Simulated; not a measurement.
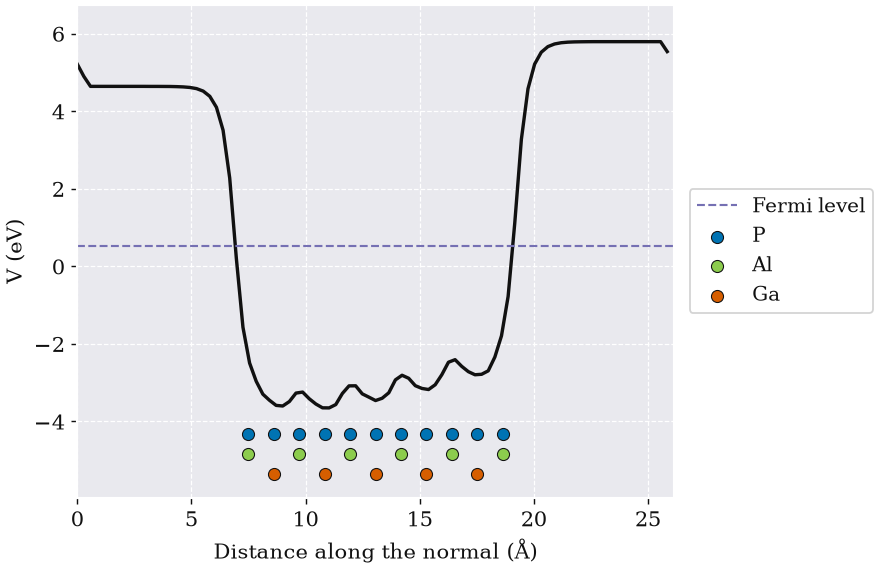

Write a caption with the findings.

Plane-averaged electrostatic potential energy of an electron across the slab; circles at the bottom mark the heights of the atoms. System: a (102) slab cut from AlGaP₂ (P-4m2), unrelaxed, of composition Al₆Ga₅P₁₁ (not the bulk's), ended by AlP planes, 22 atoms in the cell. Method: DFT PBEsol, scalar-relativistic, plane waves, PAW, no spin polarisation, 7×3×1 k mesh, 420 eV cutoff.

The work function is 5.26 eV at the right face and 4.11 eV at the left. The vacuum level is 1.15 eV higher at the right than at the left, so the slab carries a dipole along its normal; the ramp in the vacuum, at or near the edge of the plot, is the dipole correction that keeps each side flat. The outermost atoms are 11.1 Å apart, which leaves 15.0 Å of vacuum in a cell 26.1 Å high.

The atoms aren't at rest in this cell (largest force 2.1 eV/Å), so the relaxed material can differ.

Run time: the PBEsol single point behind this (22 atoms in its input) took 43 s (wall time) on 2 threads of Intel Xeon 6975P-C (Granite Rapids), with a peak memory of 1.6 GiB. The host was shared, so the time is rough. The program was a development build.
